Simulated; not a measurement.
System: Zr9CrO20 (cell with a defect).

Input

```
crystal:
  lattice:
    - [-6.0467978929, -2.0155992976, 5.3802048105]
    - [-2.0155992976, 6.0467978929, -5.3802048105]
    - [2.0155992976, -6.0467978929, -5.3802048105]
  atoms:
    - { symbol: Cr, position: [0.4, 0.6, 0.8], spin: 3.0 }
    - { symbol: Zr, position: [0.0, 0.0, 0.0] }
    - { symbol: Zr, position: [0.2, 0.8, 0.4] }
    - { symbol: Zr, position: [0.8, 0.2, 0.6] }
    - { symbol: Zr, position: [0.6, 0.4, 0.2] }
    - { symbol: Zr, position: [0.7, 0.05, 0.15] }
    - { symbol: Zr, position: [0.3, 0.45, 0.35] }
    - { symbol: Zr, position: [0.5, 0.25, 0.75] }
    - { symbol: Zr, position: [0.1, 0.65, 0.95] }
    - { symbol: Zr, position: [0.9, 0.85, 0.55] }
    - { symbol: O, position: [0.4, 0.8011812965, 0.0011812965] }
    - { symbol: O, position: [0.0, 0.2011812965, 0.2011812965] }
    - { symbol: O, position: [0.2, 0.0011812965, 0.6011812965] }
    - { symbol: O, position: [0.8, 0.4011812965, 0.8011812965] }
    - { symbol: O, position: [0.6, 0.6011812965, 0.4011812965] }
    - { symbol: O, position: [0.8, 0.9988187035, 0.3988187035] }
    - { symbol: O, position: [0.4, 0.3988187035, 0.5988187035] }
    - { symbol: O, position: [0.6, 0.1988187035, 0.9988187035] }
    - { symbol: O, position: [0.2, 0.5988187035, 0.1988187035] }
    - { symbol: O, position: [1.0, 0.7988187035, 0.7988187035] }
    - { symbol: O, position: [0.7, 0.8488187035, 0.9488187035] }
    - { symbol: O, position: [0.3, 0.2488187035, 0.1488187035] }
    - { symbol: O, position: [0.5, 0.0488187035, 0.5488187035] }
    - { symbol: O, position: [0.1, 0.4488187035, 0.7488187035] }
    - { symbol: O, position: [0.9, 0.6488187035, 0.3488187035] }
    - { symbol: O, position: [0.7, 0.2511812965, 0.3511812965] }
    - { symbol: O, position: [0.3, 0.6511812965, 0.5511812965] }
    - { symbol: O, position: [0.5, 0.4511812965, 0.9511812965] }
    - { symbol: O, position: [0.1, 0.8511812965, 0.1511812965] }
    - { symbol: O, position: [0.9, 0.0511812965, 0.7511812965] }
  host:
    lattice:
      - [-2.0155992976, 2.0155992976, 5.3802048105]
      - [2.0155992976, -2.0155992976, 5.3802048105]
      - [2.0155992976, 2.0155992976, -5.3802048105]
    atoms:
      - { symbol: Zr, position: [0.0, 0.0, 0.0] }
      - { symbol: Zr, position: [0.75, 0.25, 0.5] }
      - { symbol: O, position: [0.7988187035, 0.7988187035, 0.0] }
      - { symbol: O, position: [0.2011812965, 0.2011812965, 0.0] }
      - { symbol: O, position: [0.9511812965, 0.4511812965, 0.5] }
      - { symbol: O, position: [0.5488187035, 0.0488187035, 0.5] }
basis:
  ecutwfc: 420
  xc_grid: 2
kpoints:
  mp_grid: { grid: [2, 2, 2], shift: [0.5, 0.5, 0.5] }
hamiltonian:
  xc: pbe
scf:
  occupations: { method: gaussian, width: 0.01 }
output:
  forces: true
  stress: false
  eigenvalues: true
  populations: true
  charged_corrections:
    defect_position: [0.4, 0.6, 0.8]
    epsilon: [[18.1445, 0.0, 0.0], [0.0, 18.1445, 0.0], [0.0, 0.0, 14.8042]]
  write_density: true
  write_potential: true
  elf: true
  volumetric_format: npy
magnetization:
  spin_polarized: true
relax:
  adjacent_minimum: "off"
  f_tol: 0.025
  max_steps: 45
```

Launched as:

```sh
dft run input.yaml --threads 4 --pin off --max-ram 10240MiB --backend cpu --events-out ev --progress --plain --runs-dir out
```

The fields are those of the run's last geometry, not of the input's.

Spin-polarised.

All numbers below come from DFT PBE, scalar-relativistic, plane waves, PAW.

**Predict the valence pseudo-density, electron localisation function and spin density between the atoms.**

Cr–O (1.96 Å): ρ is about 0.68 e/Å³ halfway; the ELF peaks at about 0.85 in the valence shell of O, 0.6 Å from its nucleus, and is about 0.20 at the midpoint: no localised pair shows between them.
Zr–O (2.10 Å): ρ at the midpoint is about 0.67 e/Å³; the ELF peaks at about 0.85 in the valence shell of O, 0.6 Å from its nucleus, and drops to about 0.20 between the two atoms; no localised pair shows between them.
The spin density sits on Cr: +1.7 μB in one cell of 30 atoms: a single local moment. The cell of the calculation (30 atoms) carries 2.0 μB of net spin moment.

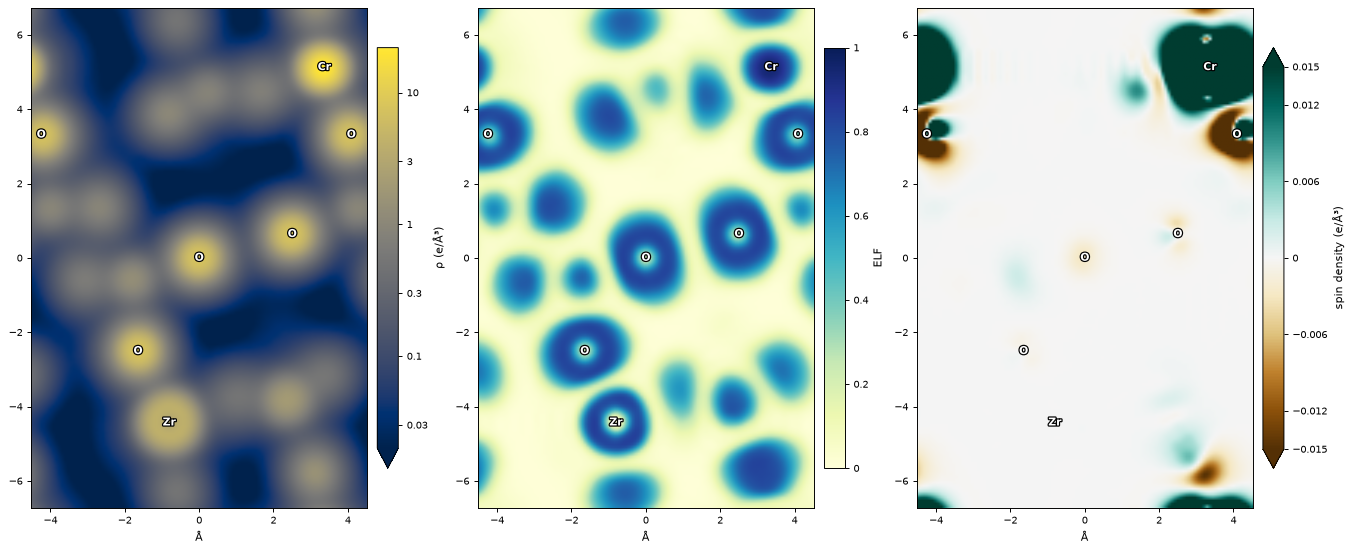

Computed valence pseudo-density, electron localisation function and spin density on the (011) plane of the calculation cell, in this order. Atoms just off the plane (Zr, 0.7 Å away and O, 0.6 Å away) can leave unmarked features too.

Core electrons are frozen (PAW), and the valence fields are smoothed inside the atomic spheres.

Run time: the PBE relaxation behind this (30 atoms in its input) needed 2.9 min on 4 threads of Arm Neoverse V1, with a peak memory of 1.7 GiB. The machine was shared, and the program was a development build.
